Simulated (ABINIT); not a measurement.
The ABINIT input:

```
# Datasets: ground state, then fixed potential
ndtset 2

# Pseudopotentials
pp_dirpath "./"
pseudos "Sr.GGA_PBE-JTH.xml, O.GGA_PBE-JTH.xml"

# Structure
acell 3*1.0
rprim
     6.7147413324     0.0000000000     0.0000000000
    -3.3573706662     5.8151365737     0.0000000000
     0.0000000000     0.0000000000    11.7490017557
ntypat 2
znucl 38 8
natom 4
typat 1 1 2 2
xred
     0.6666666667     0.3333333333     0.7500000000
     0.3333333333     0.6666666667     0.2500000000
     0.0000000000     0.0000000000     0.5000000000
     0.0000000000     0.0000000000     0.0000000000

# Plane-wave basis
ecut 761.918815 eV
pawecutdg 50.0

# Exchange and correlation
ixc -497498
usekden 1
pawxcdev 0

# Bands and occupations
occopt 3
tsmear 0.00183747

# SCF cycle
nstep 100

# Output
iomode 3
prtwf 0
prteig 0
prtebands 0
prtden1 1
prtkden1 1

# Dataset 1
kptopt1 1
ngkpt1 9 9 5
nshiftk1 1
shiftk1 0.0 0.0 0.0
nband1 20
tolvrs1 1.0e-7

# Dataset 2: bands along G-M-K-G-A-L-H-A
iscf2 -2
getden2 1
getkden2 1
nband2 26
nbdbuf2 4
tolwfr2 1.0e-11
kptopt2 -7
ndivsm2 6
prteig2 1
prtvol2 -3
kptbounds2
     0.0000000000     0.0000000000     0.0000000000
     0.5000000000     0.0000000000     0.0000000000
     0.3333333333     0.3333333333     0.0000000000
     0.0000000000     0.0000000000     0.0000000000
     0.0000000000     0.0000000000     0.5000000000
     0.5000000000     0.0000000000     0.5000000000
     0.3333333333     0.3333333333     0.5000000000
     0.0000000000     0.0000000000     0.5000000000
```

System: NiAs-type SrO, space group P6_3/mmc (No. 194), 4 atoms in the cell.

Computed with ABINIT 10.8.3 (patched build): r2SCAN, JTH PAW PBE v2.0, no spin polarisation, no spin-orbit coupling, 9×9×5 k mesh, 762 eV cutoff, Fermi-Dirac smearing of 0.05 eV.

What will the band structure look like? The path is Γ–M–K–Γ–A–L–H–A.

The bands leave a gap. The gap along this path is 3.53 eV and indirect, from the valence-band top at Γ to the conduction-band bottom at M; the smallest direct gap is 3.66 eV, at Γ. The top valence level at Γ is a single band, not degenerate (spin aside). The top valence band spans 1.0 eV and the lowest conduction band 2.0 eV. The direct gaps are 6.18 eV at H, 5.76 eV at L and 6.09 eV at A.

The PAW data sets were made with another functional. LDA, GGA and most meta-GGA functionals understate gaps. The usual form of SrO is rocksalt.

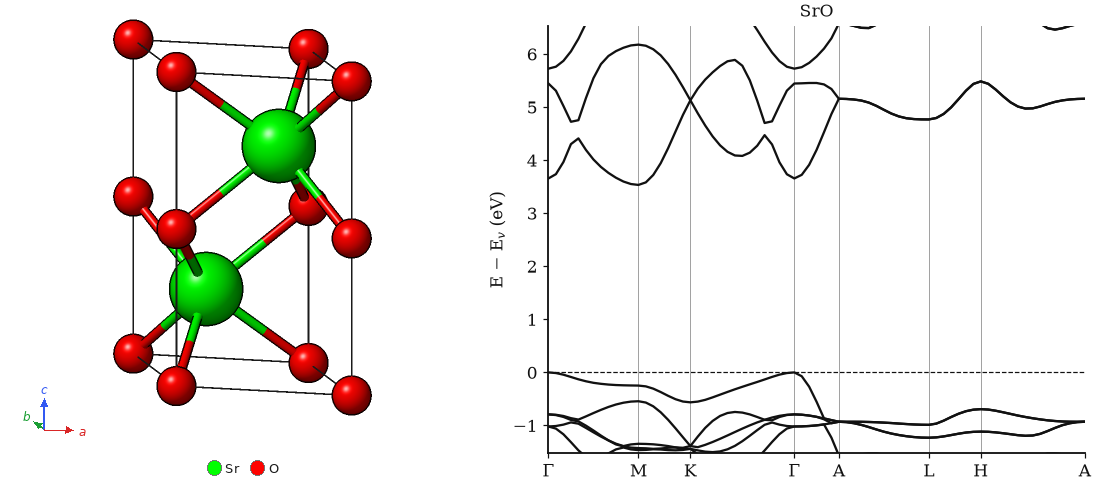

Band structure, beside the structure. Energies are counted from the top of the valence band. The path runs straight from each named point to the next.

The r2SCAN band structure behind this (4 atoms in its input) took 7.4 min of wall time on one thread of Arm Neoverse V2. The command was `abinit run.abi > log 2>&1`. The host was shared with other jobs.
